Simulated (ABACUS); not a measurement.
# Run report: Ru, geometry relaxation (part 3 of 5)

Continued. System: Ru (P6₃/mmc, 2 atoms in the cell). Method: Kohn-Sham DFT of a periodic cell, PBE, SPMS ONCV 1.0 PBE, no spin polarisation (ABACUS 3.10.1); cutoff 1360.57 eV, 10×10×6 k-mesh, fermi-dirac of 0.05 eV. The structure derives from an entry of the Crystallography Open Database.

Geometry of the input (Å; fractional positions):
```
2.7058  0.0000  0.0000
-1.3529  2.3433  0.0000
0.0000  0.0000  4.2819
Ru 0.6667  0.3333  0.7500
Ru 0.3333  0.6667  0.2500
```

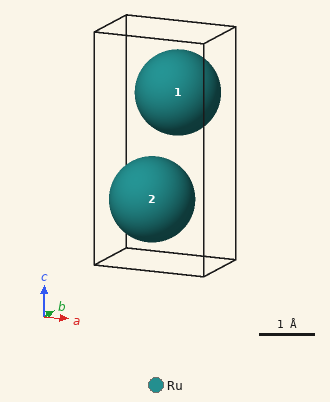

The starting structure (spheres-only view of the cell of the calculation, seen slightly off an axis; atoms are numbered from 1 in the order of the input).

Output, continued:
```
 Density error is 0.000000005427
----------------------------------------------------------
     Energy           Rydberg                 eV
----------------------------------------------------------
 E_KohnSham     -403.3526500486      -5487.8943440611
 E_KS(sigma->0) -403.3520665045      -5487.8864045367
 E_Harris       -403.3526497938      -5487.8943405936
 E_band         -8.5331657828        -116.0996766250
 E_one_elec     -67.9594350206       -924.6355491413
 E_Hartree      57.7894557732        786.2658828346
 E_xc           -67.4360966558       -917.5151653983
 E_Ewald        -325.7454070572      -4431.9936333073
 E_entropy(-TS) -0.0011670881        -0.0158790488
 E_descf        0.0000000000         0.0000000000
 E_exx          0.0000000000         0.0000000000
 E_Fermi        1.7031468041         23.1725010665
----------------------------------------------------------

 charge density convergence is achieved
 final etot is -5487.89434406105 eV
 EFERMI = 23.17250106647 eV

 STATE ENERGY(eV) AND OCCUPATIONS    NSPIN == 1
[... levels at 56 further k points ...]

 correction force for each atom along direction 1 is 0.000000
 correction force for each atom along direction 2 is -0.000000
 correction force for each atom along direction 3 is 0.000000
------------------------------------------------------------------------------------------
 TOTAL-FORCE (eV/Angstrom)
------------------------------------------------------------------------------------------
                       Ru1         0.0000000000         0.0000000000         0.0000000000
                       Ru2         0.0000000000         0.0000000000         0.0000000000
------------------------------------------------------------------------------------------

----------------------------------------------------------------
 TOTAL-STRESS (KBAR)
----------------------------------------------------------------
         2.4995130170        -0.0000000000         0.0000000000
         0.0000000000         2.4995130169         0.0000000000
         0.0000000000         0.0000000000       -20.3836815714
----------------------------------------------------------------
 TOTAL-PRESSURE: -5.128219 KBAR

 Largest gradient in force is 0.000000 eV/A.
 Threshold is 0.020000 eV/A.

 Largest gradient in stress is 20.383682 kbar.
 Threshold is 0.200000 kbar.

 Relaxation is not converged yet!
CARTESIAN COORDINATES ( UNIT =       1.889726124600 Bohr ).
    atom                   x                   y                   z     mag                  vx                  vy                  vz
tauc_Ru1            1.3677700188        0.7896823884        3.2013218712  0.0000        0.0000000000        0.0000000000        0.0000000000
tauc_Ru2           -0.0000000001        1.5793647771        1.0671072904  0.0000        0.0000000000        0.0000000000        0.0000000000

                          Volume (Bohr^3) = 186.672981
                             Volume (A^3) = 27.662049

 Lattice vectors: (Cartesian coordinate: in unit of a_0)
            +2.735540           -0.000000           +0.000000
            -1.367770           +2.369047           +0.000000
            +0.000000           +0.000000           +4.268429
 Reciprocal vectors: (Cartesian coordinate: in unit of 2 pi/a_0)
            +0.365559           +0.211055           -0.000000
            +0.000000           +0.422111           -0.000000
            -0.000000           -0.000000           +0.234278

 -------------------------------------------
 STEP OF RELAXATION : 5
 -------------------------------------------

[... set-up of the moved cell ...]

 LCAO ALGORITHM --------------- ION=   5  ELEC=   1--------------------------------

 Density error is 0.000410732060
----------------------------------------------------------
     Energy           Rydberg                 eV
----------------------------------------------------------
 E_KohnSham     -403.3526651639      -5487.8945497158
 E_Harris       -403.3426942515      -5487.7588884917
 E_Fermi        1.7064352031         23.2172420303
----------------------------------------------------------

[... 3 further cycles ...]
 LCAO ALGORITHM --------------- ION=   5  ELEC=   5--------------------------------

 Density error is 0.000000074527
----------------------------------------------------------
     Energy           Rydberg                 eV
----------------------------------------------------------
 E_KohnSham     -403.3526654128      -5487.8945531021
 E_KS(sigma->0) -403.3521212898      -5487.8871499280
 E_Harris       -403.3526658174      -5487.8945586071
 E_band         -8.4338087376        -114.7478546729
 E_one_elec     -67.7524955713       -921.8199934889
 E_Hartree      57.7392163039        785.5823397879
 E_xc           -67.4414413158       -917.5878832273
 E_Ewald        -325.8968565836      -4434.0542098256
 E_entropy(-TS) -0.0010882461        -0.0148063482
 E_descf        0.0000000000         0.0000000000
 E_exx          0.0000000000         0.0000000000
 E_Fermi        1.7065657264         23.2190178907
----------------------------------------------------------

 charge density convergence is achieved
 final etot is -5487.89455310212 eV
 EFERMI = 23.21901789066 eV

 STATE ENERGY(eV) AND OCCUPATIONS    NSPIN == 1
[... levels at 56 further k points ...]

 correction force for each atom along direction 1 is -0.000000
 correction force for each atom along direction 2 is 0.000000
 correction force for each atom along direction 3 is 0.000000
------------------------------------------------------------------------------------------
 TOTAL-FORCE (eV/Angstrom)
------------------------------------------------------------------------------------------
                       Ru1         0.0000000000         0.0000000000         0.0000000000
                       Ru2         0.0000000000         0.0000000000         0.0000000000
------------------------------------------------------------------------------------------

----------------------------------------------------------------
 TOTAL-STRESS (KBAR)
----------------------------------------------------------------
        -5.2144825607         0.0000000000        -0.0000000000
         0.0000000000        -5.2144825605         0.0000000000
         0.0000000000         0.0000000000        15.4766765717
----------------------------------------------------------------
 TOTAL-PRESSURE: 1.682570 KBAR

 Largest gradient in force is 0.000000 eV/A.
 Threshold is 0.020000 eV/A.

 Largest gradient in stress is 15.476677 kbar.
 Threshold is 0.200000 kbar.

 Relaxation is not converged yet!
CARTESIAN COORDINATES ( UNIT =       1.889726124600 Bohr ).
    atom                   x                   y                   z     mag                  vx                  vy                  vz
tauc_Ru1            1.3661853510        0.7887674800        3.2112600974  0.0000        0.0000000000        0.0000000000        0.0000000000
tauc_Ru2           -0.0000000001        1.5775349604        1.0704200325  0.0000        0.0000000000        0.0000000000        0.0000000000

                          Volume (Bohr^3) = 186.818849
                             Volume (A^3) = 27.683664

 Lattice vectors: (Cartesian coordinate: in unit of a_0)
            +2.732371           -0.000000           +0.000000
            -1.366185           +2.366302           -0.000000
            +0.000000           +0.000000           +4.281680
 Reciprocal vectors: (Cartesian coordinate: in unit of 2 pi/a_0)
            +0.365983           +0.211300           -0.000000
            +0.000000           +0.422600           -0.000000
            -0.000000           -0.000000           +0.233553

 -------------------------------------------
 STEP OF RELAXATION : 6
 -------------------------------------------

[... set-up of the moved cell ...]

 LCAO ALGORITHM --------------- ION=   6  ELEC=   1--------------------------------

 Density error is 0.000594743835
----------------------------------------------------------
     Energy           Rydberg                 eV
----------------------------------------------------------
 E_KohnSham     -403.3527028425      -5487.8950623590
 E_Harris       -403.3674257734      -5488.0953781103
 E_Fermi        1.7052087762         23.2005556359
----------------------------------------------------------

[... 4 further cycles ...]
 LCAO ALGORITHM --------------- ION=   6  ELEC=   6--------------------------------

 Density error is 0.000000005659
----------------------------------------------------------
     Energy           Rydberg                 eV
----------------------------------------------------------
 E_KohnSham     -403.3527033871      -5487.8950697679
 E_KS(sigma->0) -403.3521413344      -5487.8874226497
 E_Harris       -403.3527032641      -5487.8950680945
 E_band         -8.4793593187        -115.3676021239
 E_one_elec     -67.8458463576       -923.0900960953
 E_Hartree      57.7614627543        785.8850182739
 E_xc           -67.4389522792       -917.5540181473
 E_Ewald        -325.8282433994      -4433.1206795628
 E_entropy(-TS) -0.0011241052        -0.0152942364
 E_descf        0.0000000000         0.0000000000
 E_exx          0.0000000000         0.0000000000
 E_Fermi        1.7050170919         23.1979476372
----------------------------------------------------------

 charge density convergence is achieved
 final etot is -5487.89506976787 eV
 EFERMI = 23.19794763723 eV

 STATE ENERGY(eV) AND OCCUPATIONS    NSPIN == 1
[... levels at 56 further k points ...]

 correction force for each atom along direction 1 is 0.000000
 correction force for each atom along direction 2 is 0.000000
 correction force for each atom along direction 3 is 0.000000
------------------------------------------------------------------------------------------
 TOTAL-FORCE (eV/Angstrom)
------------------------------------------------------------------------------------------
                       Ru1         0.0000000000         0.0000000000         0.0000000000
                       Ru2         0.0000000000         0.0000000000         0.0000000000
------------------------------------------------------------------------------------------

----------------------------------------------------------------
 TOTAL-STRESS (KBAR)
----------------------------------------------------------------
        -1.7664619606         0.0000000000         0.0000000000
         0.0000000000        -1.7664619605        -0.0000000000
         0.0000000000         0.0000000000        -1.0081401745
----------------------------------------------------------------
 TOTAL-PRESSURE: -1.513688 KBAR

 Largest gradient in force is 0.000000 eV/A.
 Threshold is 0.020000 eV/A.

 Largest gradient in stress is 1.766462 kbar.
 Threshold is 0.200000 kbar.

 Relaxation is not converged yet!
CARTESIAN COORDINATES ( UNIT =       1.889726124600 Bohr ).
    atom                   x                   y                   z     mag                  vx                  vy                  vz
tauc_Ru1            1.3653436283        0.7882815112        3.2103825940  0.0000        0.0000000000        0.0000000000        0.0000000000
tauc_Ru2           -0.0000000001        1.5765630227        1.0701275313  0.0000        0.0000000000        0.0000000000        0.0000000000

                          Volume (Bohr^3) = 186.537730
                             Volume (A^3) = 27.642007

 Lattice vectors: (Cartesian coordinate: in unit of a_0)
            +2.730687           -0.000000           +0.000000
            -1.365344           +2.364845           +0.000000
            +0.000000           +0.000000           +4.280510
 Reciprocal vectors: (Cartesian coordinate: in unit of 2 pi/a_0)
            +0.366208           +0.211430           -0.000000
            +0.000000           +0.422861           -0.000000
            -0.000000           -0.000000           +0.233617

 -------------------------------------------
 STEP OF RELAXATION : 7
 -------------------------------------------

[... set-up of the moved cell ...]

 LCAO ALGORITHM --------------- ION=   7  ELEC=   1--------------------------------

 Density error is 0.000196831041
----------------------------------------------------------
     Energy           Rydberg                 eV
----------------------------------------------------------
 E_KohnSham     -403.3527012414      -5487.8950405749
 E_Harris       -403.3420144350      -5487.7496391136
 E_Fermi        1.7080602647         23.2393521267
----------------------------------------------------------

[... 3 further cycles ...]
 LCAO ALGORITHM --------------- ION=   7  ELEC=   5--------------------------------

 Density error is 0.000000030205
----------------------------------------------------------
     Energy           Rydberg                 eV
----------------------------------------------------------
 E_KohnSham     -403.3527015042      -5487.8950441498
 E_KS(sigma->0) -403.3521393046      -5487.8873950326
 E_Harris       -403.3527016854      -5487.8950466162
 E_band         -8.3878578843        -114.1226612412
 E_one_elec     -67.6051370974       -919.8150785960
 E_Hartree      57.6893921005        784.9044467227
 E_xc           -67.4427465916       -917.6056424160
 E_Ewald        -325.9930855165      -4435.3634716261
 E_entropy(-TS) -0.0011243991        -0.0152982343
 E_descf        0.0000000000         0.0000000000
 E_exx          0.0000000000         0.0000000000
 E_Fermi        1.7081992939         23.2412437164
----------------------------------------------------------

 charge density convergence is achieved
 final etot is -5487.89504414975 eV
 EFERMI = 23.24124371644 eV

 STATE ENERGY(eV) AND OCCUPATIONS    NSPIN == 1
[... levels at 56 further k points ...]

 correction force for each atom along direction 1 is 0.000000
 correction force for each atom along direction 2 is 0.000000
 correction force for each atom along direction 3 is -0.000000
------------------------------------------------------------------------------------------
 TOTAL-FORCE (eV/Angstrom)
------------------------------------------------------------------------------------------
                       Ru1         0.0000000000         0.0000000000         0.0000000000
                       Ru2         0.0000000000         0.0000000000         0.0000000000
```

Timing: the PBE cell relaxation behind this (2 atoms in its input) took 58 s of wall time on 4 MPI ranks of Intel Xeon Platinum 8259CL (Skylake/Cascade Lake). Command: `OMP_NUM_THREADS=1 mpirun -np 4 abacus > log`. The host was shared, so the time is rough.
